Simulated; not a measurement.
Single-point calculation, with input and output: Sr$_{2}$RuO$_{4}$ (part 1 of 2)

Sr$_{2}$RuO$_{4}$ (I4/mmm, 14 atoms in the cell), computed with DFT PBE+U, scalar-relativistic, plane waves, PAW, Ueff = 2.5 eV on Ru d, spin-polarised.

The structure derives from an entry of the Crystallography Open Database. Figures and captions count atoms from 1; the log counts them from 0 in places.

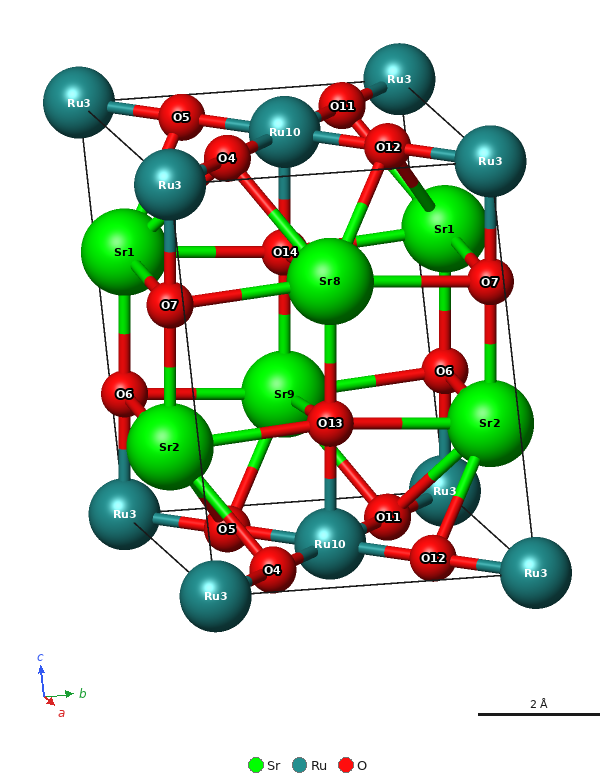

**Figure 1.** The structure as given in the input (ball-and-stick view of the reduced cell, seen slightly off an axis; atoms are numbered from 1 in the order of the input).

The input
```yaml
crystal:
  lattice:
    - [1.9610788781, -1.9610788782, -6.3850774872]
    - [1.9610788781, -1.9610788779, 6.3850774873]
    - [-3.9221577561, -3.9221577563, 1.0e-10]
  atoms:
    - { symbol: Sr, position: [-0.3536399431, 0.3536399431, 0.0] }
    - { symbol: Sr, position: [-0.6463600569, 0.6463600569, 0.0] }
    - { symbol: Ru, position: [0.0, 0.0, 0.0], spin: 2.0 }
    - { symbol: O, position: [-0.25, -0.25, -0.25] }
    - { symbol: O, position: [0.25, 0.25, -0.25] }
    - { symbol: O, position: [-0.1622986188, 0.1622986188, 0.0] }
    - { symbol: O, position: [-0.8377013812, 0.8377013812, 0.0] }
    - { symbol: Sr, position: [0.1463600569, 0.8536399431, 0.5] }
    - { symbol: Sr, position: [-0.1463600569, 1.1463600569, 0.5] }
    - { symbol: Ru, position: [0.5, 0.5, 0.5], spin: -2.0 }
    - { symbol: O, position: [0.25, 0.25, 0.25] }
    - { symbol: O, position: [0.75, 0.75, 0.25] }
    - { symbol: O, position: [0.3377013812, 0.6622986188, 0.5] }
    - { symbol: O, position: [-0.3377013812, 1.3377013812, 0.5] }
basis:
  ecutwfc: 420
  ecutrho_ratio: 4
kpoints:
  mp_grid: { grid: [4, 4, 4] }
hamiltonian:
  xc: pbe
  hubbard: { sites: [{ species: Ru, l: d, u_eff: 2.5 }] }
scf:
  occupations: { method: gaussian, width: 0.05 }
  lower_state_search: "off"
output:
  forces: true
  stress: true
  eigenvalues: true
  populations: true
  hubbard: { sites: [{ species: Ru, l: d }] }
magnetization:
  spin_polarized: true
checkpoint:
  read: start.run
  write: ck
  compress: false
  write_wavefunctions: false
  write_every: 100000
```

Hardware: 4 threads of AMD EPYC (Zen 4), 64 GiB of memory available, shared host.

Launched with:
```bash
dft run input.yaml --threads 4 --pin off --max-ram 10240MiB --backend cpu --events-out ev --progress --plain --runs-dir out
```

The program's output
```
checkpoint.read: the saved state is not known to keep all of this run's symmetry; the run is made under 2 of its 8 symmetry operations, on 36 k-points of its mesh in the place of 21
Sr: projections on atomic orbitals take those of the free atom [Ar 3d10] 4s2 4p6 5s2, of charge +0.00 (hamiltonian.pseudopotentials.projection_atoms); the dataset's partial waves leave at most 2.8e-6 of an orbital's norm unspanned inside its sphere
Ru: projections on atomic orbitals take those of the free atom [Ar 3d10] 4s2 4p6 4d7 5s1, of charge +0.00 (hamiltonian.pseudopotentials.projection_atoms); the dataset's partial waves leave at most 8.1e-6 of an orbital's norm unspanned inside its sphere
O: projections on atomic orbitals take those of the free atom [He] 2s2 2p4, of charge +0.00 (hamiltonian.pseudopotentials.projection_atoms); the dataset's partial waves leave at most 1.9e-8 of an orbital's norm unspanned inside its sphere
Engine: dft, x86_64-unknown-linux-gnu
Pseudopotentials: kind: paw
Pseudopotential: Sr, paw, valence charge 10, recommended cutoff 420 eV (normal), Sr.paw
Pseudopotential: Ru, paw, valence charge 16, recommended cutoff 420 eV (normal), Ru.paw
Pseudopotential: O, paw, valence charge 6, recommended cutoff 420 eV (normal), O.paw
Functional definition: PBE
  parameter kappa = 0.804
  parameter beta = 0.06672455060314922
  exchange = pbe_x(kappa = kappa, mu = beta*pi^2/3)
  correlation = pbe_c(beta = beta)
Crystal: 14 atoms, lattice volume = 196.447 Å³
Basis set: ecut = 420 eV, 3839 PW (Γ), exchange–correlation on 96×96×80 points (8 copies of the dense FFT grid, shifted against one another)
Bands: 76, of which v1, the nominal top of the filled ones, is band 60 counted from 1 (59 counted from 0)
Symmetry: 2 space group operations
k-points: 36 of 64
Non-local potential: Sr, projectors of the file, l = 0: 3, l = 1: 2, l = 2: 2
Non-local potential: Ru, projectors of the file, l = 0: 3, l = 1: 2, l = 2: 2, l = 3: 1
Non-local potential: O, projectors of the file, l = 0: 2, l = 1: 2, l = 2: 1
PAW form: soft (Blöchl's): semilocal exchange-correlation on the pseudo side does not see the compensation charge
PAW one-centre angular grid: Sr, 110 points (default); XC on 64 Gauss nodes
PAW one-centre angular grid: Ru, 590 points (default); XC on 64 Gauss nodes
PAW one-centre angular grid: O, 110 points (default); XC on 64 Gauss nodes
Initial density: read from a saved state, or passed on in memory by an earlier SCF of this step, an earlier step, the calling program or the single point that the run made first
Stability of the state it starts from, as read at its close in the collinear treatment: could not be told (lowest Ritz value 0.015 of the free energy's curvature over one without interaction, by its minimisation under the symmetry group of the SCF that read it); nothing settles its magnetic order
Starting moments: Σ|m| = 4 μB on 2 of 14 sites; this step starts from the density that it was given
Initial wavefunctions: pseudopotential atomic-orbital guess
Functional: x = pbe(κ = 0.804, μ = 0.2195149727645171), c = pbe(β = 0.06672455060314922)
iter 1 solved again at ethr=1.01e-6 eV; its pass at ethr=3.10e-3 eV (dr2=1.22e-3 eV) is discarded
SCF iter   1: F=—  HF=-30478.871724 eV  |F-HF|=—  |Δ(HF+E_count)|=         —  Δρ=2.03e-4 (↑2.03e-4 ↓2.03e-4)  dr2=1.08e-4  dr2_m=4.05e-5  M=-0.000 μB ∫|m|=3.362 μB  β_m=0.30  ethr=1.01e-6  ⟨swp⟩=4.7  Hψ=41590  notcnv=0
preconditioner: auto → Resta (q_TF=auto, 2.513 Å⁻¹)  ε∞=4.7  [insulator: Δε(μ)=0.359 eV  Ē_g=13.487 eV  σ=0.050 eV  W_gap=1.00  n_scr=50 (ndim 8)  ℏωp=26.0 eV  f_vac=0.020  D(μ)=0.00/eV (n_scr^D=0)  ε∞_Penn≈4.7]
spin=Collinear: Resta preconditioning applied to the charge; magnetization (m = ρ↑ − ρ↓) channel mixes plain (no charge-response kernel on spin).
SCF iter   2: F=—  HF=-30478.871728 eV  |F-HF|=—  |Δ(HF+E_count)|=   3.77e-6  Δρ=1.50e-4 (↑1.50e-4 ↓1.50e-4)  dr2=1.22e-5  dr2_m=3.07e-5  M=-0.000 μB ∫|m|=3.363 μB  β_m=0.48  ethr=9.03e-8  ⟨swp⟩=2.0  Hψ=8600  notcnv=0
SCF iter   3: F=—  HF=-30478.871690 eV  |F-HF|=—  |Δ(HF+E_count)|=   3.80e-5  Δρ=9.51e-5 (↑9.51e-5 ↓9.51e-5)  dr2=4.00e-6  dr2_m=1.33e-5  M=-0.000 μB ∫|m|=3.365 μB  β_m=0.66  ethr=1.02e-8  ⟨swp⟩=2.1  Hψ=9574  notcnv=0
SCF iter   4: F=—  HF=-30478.871711 eV  |F-HF|=—  |Δ(HF+E_count)|=   2.16e-5  Δρ=2.77e-5 (↑2.76e-5 ↓2.77e-5)  dr2=1.14e-6  dr2_m=8.98e-7  M=0.000 μB ∫|m|=3.369 μB  β_m=0.87  ethr=3.33e-9  ⟨swp⟩=2.0  Hψ=9784  notcnv=0
SCF iter   5: F=—  HF=-30478.871713 eV  |F-HF|=—  |Δ(HF+E_count)|=   1.80e-6  Δρ=1.81e-5 (↑1.81e-5 ↓1.80e-5)  dr2=7.16e-7  dr2_m=2.66e-7  M=-0.000 μB ∫|m|=3.370 μB  β_m=0.93  ethr=9.50e-10  ⟨swp⟩=2.0  Hψ=9784  notcnv=0
SCF iter   6: F=—  HF=-30478.871714 eV  |F-HF|=—  |Δ(HF+E_count)|=   1.07e-6  Δρ=1.89e-5 (↑1.89e-5 ↓1.88e-5)  dr2=9.91e-7  dr2_m=2.76e-7  M=0.000 μB ∫|m|=3.370 μB  β_m=0.97  ethr=5.96e-10  ⟨swp⟩=2.0  Hψ=9784  notcnv=0
SCF iter   7: F=—  HF=-30478.871716 eV  |F-HF|=—  |Δ(HF+E_count)|=   1.49e-6  Δρ=1.78e-5 (↑1.78e-5 ↓1.78e-5)  dr2=7.33e-7  dr2_m=2.36e-7  M=-0.000 μB ∫|m|=3.370 μB  β_m=0.81  ethr=5.96e-10  ⟨swp⟩=2.0  Hψ=9784  notcnv=0
SCF iter   8: F=—  HF=-30478.871719 eV  |F-HF|=—  |Δ(HF+E_count)|=   3.37e-6  Δρ=1.51e-5 (↑1.51e-5 ↓1.48e-5)  dr2=2.84e-7  dr2_m=2.37e-7  M=0.000 μB ∫|m|=3.370 μB  β_m=0.99  ethr=5.96e-10  ⟨swp⟩=2.5  Hψ=9939  notcnv=0
SCF iter   9: F=—  HF=-30478.871721 eV  |F-HF|=—  |Δ(HF+E_count)|=   1.80e-6  Δρ=1.55e-5 (↑1.47e-5 ↓1.55e-5)  dr2=6.13e-7  dr2_m=2.14e-7  M=-0.000 μB ∫|m|=3.370 μB  β_m=0.18  ethr=2.36e-10  ⟨swp⟩=2.1  Hψ=9788  notcnv=0
SCF iter  10: F=—  HF=-30478.871722 eV  |F-HF|=—  |Δ(HF+E_count)|=   1.35e-6  Δρ=1.36e-5 (↑1.36e-5 ↓1.36e-5)  dr2=1.69e-7  dr2_m=2.11e-7  M=-0.000 μB ∫|m|=3.370 μB  β_m=0.16  ethr=2.36e-10  ⟨swp⟩=2.0  Hψ=9784  notcnv=0
SCF iter  11: F=—  HF=-30478.871725 eV  |F-HF|=—  |Δ(HF+E_count)|=   2.78e-6  Δρ=1.29e-5 (↑1.29e-5 ↓1.29e-5)  dr2=1.46e-7  dr2_m=1.86e-7  M=0.000 μB ∫|m|=3.371 μB  β_m=0.25  ethr=8.33e-11  ⟨swp⟩=9.0  Hψ=27610  notcnv=0
SCF iter  12: F=—  HF=-30478.871731 eV  |F-HF|=—  |Δ(HF+E_count)|=   5.92e-6  Δρ=1.17e-5 (↑1.17e-5 ↓1.17e-5)  dr2=1.23e-7  dr2_m=1.52e-7  M=0.000 μB ∫|m|=3.371 μB  β_m=1.00  ethr=1.21e-10  ⟨swp⟩=3.6  Hψ=14225  notcnv=0
SCF iter  13: F=—  HF=-30478.871743 eV  |F-HF|=—  |Δ(HF+E_count)|=   1.22e-5  Δρ=1.24e-5 (↑1.24e-5 ↓1.24e-5)  dr2=1.59e-7  dr2_m=1.51e-7  M=0.000 μB ∫|m|=3.373 μB  β_m=1.00  ethr=1.03e-10  ⟨swp⟩=4.0  Hψ=16066  notcnv=0
SCF iter  14: F=—  HF=-30478.871744 eV  |F-HF|=—  |Δ(HF+E_count)|=   1.40e-6  Δρ=1.31e-5 (↑1.31e-5 ↓1.30e-5)  dr2=1.85e-7  dr2_m=1.65e-7  M=-0.000 μB ∫|m|=3.373 μB  β_m=1.00  ethr=1.03e-10  ⟨swp⟩=3.1  Hψ=14086  notcnv=0
SCF iter  15: F=—  HF=-30478.871747 eV  |F-HF|=—  |Δ(HF+E_count)|=   2.21e-6  Δρ=1.40e-5 (↑1.40e-5 ↓1.40e-5)  dr2=2.29e-7  dr2_m=1.90e-7  M=-0.000 μB ∫|m|=3.374 μB  β_m=1.00  ethr=1.03e-10  ⟨swp⟩=3.1  Hψ=14109  notcnv=0
SCF iter  16: F=—  HF=-30478.871747 eV  |F-HF|=—  |Δ(HF+E_count)|=   2.55e-7  Δρ=1.20e-5 (↑1.20e-5 ↓1.20e-5)  dr2=1.77e-7  dr2_m=1.39e-7  M=0.000 μB ∫|m|=3.373 μB  β_m=0.26  ethr=1.03e-10  ⟨swp⟩=2.0  Hψ=9784  notcnv=0
SCF iter  17: F=—  HF=-30478.871748 eV  |F-HF|=—  |Δ(HF+E_count)|=   1.37e-6  Δρ=1.12e-5 (↑1.12e-5 ↓1.11e-5)  dr2=1.63e-7  dr2_m=1.13e-7  M=-0.000 μB ∫|m|=3.374 μB  β_m=0.45  ethr=1.03e-10  ⟨swp⟩=3.0  Hψ=13917  notcnv=0
SCF iter  18: F=—  HF=-30478.871750 eV  |F-HF|=—  |Δ(HF+E_count)|=   1.52e-6  Δρ=9.59e-6 (↑9.59e-6 ↓9.57e-6)  dr2=8.90e-8  dr2_m=9.48e-8  M=0.000 μB ∫|m|=3.374 μB  β_m=0.41  ethr=8.33e-11  ⟨swp⟩=2.7  Hψ=22138  notcnv=0
SCF iter  19: F=—  HF=-30478.871752 eV  |F-HF|=—  |Δ(HF+E_count)|=   2.52e-6  Δρ=1.28e-5 (↑1.28e-5 ↓1.28e-5)  dr2=2.38e-7  dr2_m=1.48e-7  M=-0.000 μB ∫|m|=3.374 μB  β_m=0.35  ethr=7.41e-11  ⟨swp⟩=8.0  Hψ=25724  notcnv=0
iter 20 did not close the SCF: its close was put off for a magnetic moment that had not settled (scf_convergence_deferred on its scf_iter line)
SCF iter  20: F=-30478.871756 eV  HF=-30478.871756 eV  |F-HF|=4.07e-8  |Δ(HF+E_count)|=   3.61e-6  Δρ=6.86e-6 (↑6.79e-6 ↓6.86e-6)  dr2=7.69e-8  dr2_m=3.74e-8  M=0.000 μB ∫|m|=3.375 μB  β_m=0.82  ethr=7.41e-11  ⟨swp⟩=3.4  Hψ=29534  notcnv=0
SCF iter  21: F=—  HF=-30478.871759 eV  |F-HF|=—  |Δ(HF+E_count)|=   2.90e-6  Δρ=1.04e-5 (↑1.04e-5 ↓9.79e-6)  dr2=3.29e-7  dr2_m=5.81e-8  M=-0.000 μB ∫|m|=3.376 μB  β_m=0.56  ethr=6.41e-11  ⟨swp⟩=4.0  Hψ=16120  notcnv=0  recentre
iter 22 did not close the SCF: its close was put off for a magnetic moment that had not settled (scf_convergence_deferred on its scf_iter line)
SCF iter  22: F=-30478.871759 eV  HF=-30478.871759 eV  |F-HF|=5.13e-9  |Δ(HF+E_count)|=   1.02e-7  Δρ=3.23e-6 (↑3.19e-6 ↓3.23e-6)  dr2=1.87e-8  dr2_m=8.43e-9  M=0.000 μB ∫|m|=3.376 μB  β_m=0.84  ethr=6.41e-11  ⟨swp⟩=2.8  Hψ=20118  notcnv=0
iter 23 did not close the SCF: its close was put off for a magnetic moment that had not settled (scf_convergence_deferred on its scf_iter line)
SCF iter  23: F=-30478.871760 eV  HF=-30478.871760 eV  |F-HF|=1.15e-8  |Δ(HF+E_count)|=   7.94e-7  Δρ=4.71e-6 (↑4.71e-6 ↓4.70e-6)  dr2=3.75e-8  dr2_m=1.69e-8  M=-0.000 μB ∫|m|=3.377 μB  β_m=0.92  ethr=1.56e-11  ⟨swp⟩=3.3  Hψ=29528  notcnv=0
SCF iter  24: F=-30478.871760 eV  HF=-30478.871760 eV  |F-HF|=1.71e-8  |Δ(HF+E_count)|=   2.32e-7  Δρ=2.35e-6 (↑2.32e-6 ↓2.35e-6)  dr2=2.46e-8  dr2_m=2.67e-9  M=0.000 μB ∫|m|=3.377 μB  ethr=1.56e-11  ⟨swp⟩=2.2  Hψ=23268  notcnv=0
SCF 1 converged in 24 iterations: F = -30478.871760 eV  dr2 = 2.46e-8
  greatest PAW one-centre occupation: 0.999 electrons in one spin orbital (limit 2), on the Ru atom at site 9 (counted from 0), in its partial waves of l = 0
```

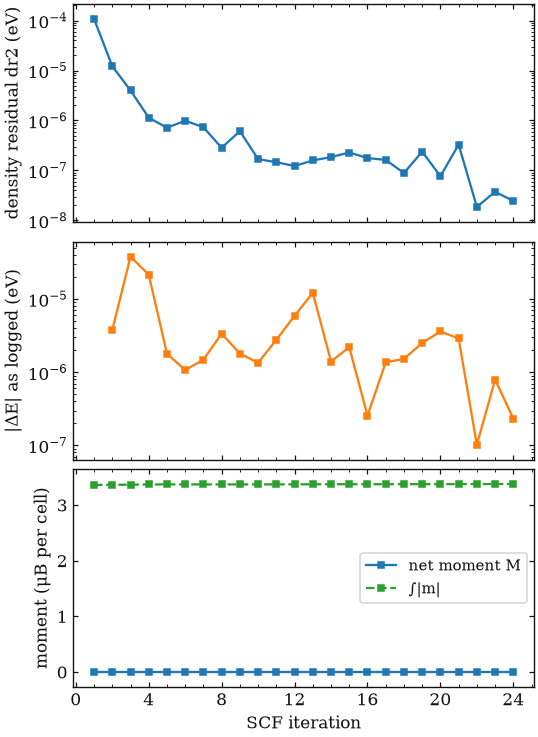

**Figure 2.** Convergence of the self-consistent field: density residual dr2, size of the energy change and magnetic moment against the SCF iteration. The residual lingers near 1.5 × 10⁻⁷ from about step 10 to 20 before it falls again. The net moment stays at 0.0 μB per cell.

```
SCF converged after 24 iterations
Magnetization: 0.0000 μB (60.0000 up, 60.0000 down)
Absolute magnetization: 3.3797 μB (∫|ρ↑−ρ↓|, with the PAW one-centre terms)
Spin contamination: 1.7688 ħ² per cell (⟨S²⟩ above its minimum at these occupations)
Per-site moments (μB) at R_I (Å): [(-0.00035867453387268663, 1.0079265752890385), (-0.0003586745338727329, 1.0079265752890387), (0.9400491489585642, 0.8089450372110938), (0.09135872314968807, 0.8089450372110937), (-0.09135942734376397, 0.8089450372110938), (0.024556352008197873, 0.8549386371171107), (0.02455635200819805, 0.8549386371171107), (0.0003586177067715076, 1.0079265752890385), (0.0003586177067714232, 1.0079265752890383), (-0.9400478520453276, 0.8089450372110937), (0.09135872314968813, 0.8089450372110938), (-0.09135942734376398, 0.8089450372110938), (-0.02455624360312372, 0.854938637117111), (-0.024556243603123754, 0.8549386371171105)]
Free energy (F): -30478.871760 eV
Harris-Foulkes:  -30478.871760 eV  (|F-HF|=1.71e-8)
Internal energy: -30478.871760 eV  (E = F + TS)
E sigma→0 (E₀):  -30478.871760 eV
Fermi energy:    10.959316 eV
--- Per-component energies (eV) ---
  E_band       = -663.792788
  E_kinetic    = 3405.865410
  E_local      = -10051.811883  (includes V_loc(G=0)·N_el)
  E_nonlocal   = 1879.914727
  E_hartree    = 3440.480442
  E_xc         = -1666.983605
  E_vxc        = -1882.911420  (∫ρ·V_xc dr)
  E_hubbard    = 3.867462  (on-site DFT+U / exact-exchange correction)
  E_vhub       = -8.076585  (the Hubbard potential's part of the band-sum identity)
  E_paw        = -18962.498533  (= ΣΔE_a)
  E_vpaw       = -887.752853  (= ΣTr[D̂ρ^β])
  E_aug_tail   = 0.019141  (compensation charges beyond the density's cutoff)
  E_ewald      = -8527.724921
  E_smearing   = -0.000000  (= −TS)
  E_closure    = 0.000000  (closes the sum)
  Σ components = -30478.871760   (vs F -30478.871760, Δ=0.00e0)
```

The PBE+U single point behind this (14 atoms in its input) took 37 s on 4 threads of AMD EPYC 9R14 (Zen 4). The machine was shared with other jobs. The program was a development build.
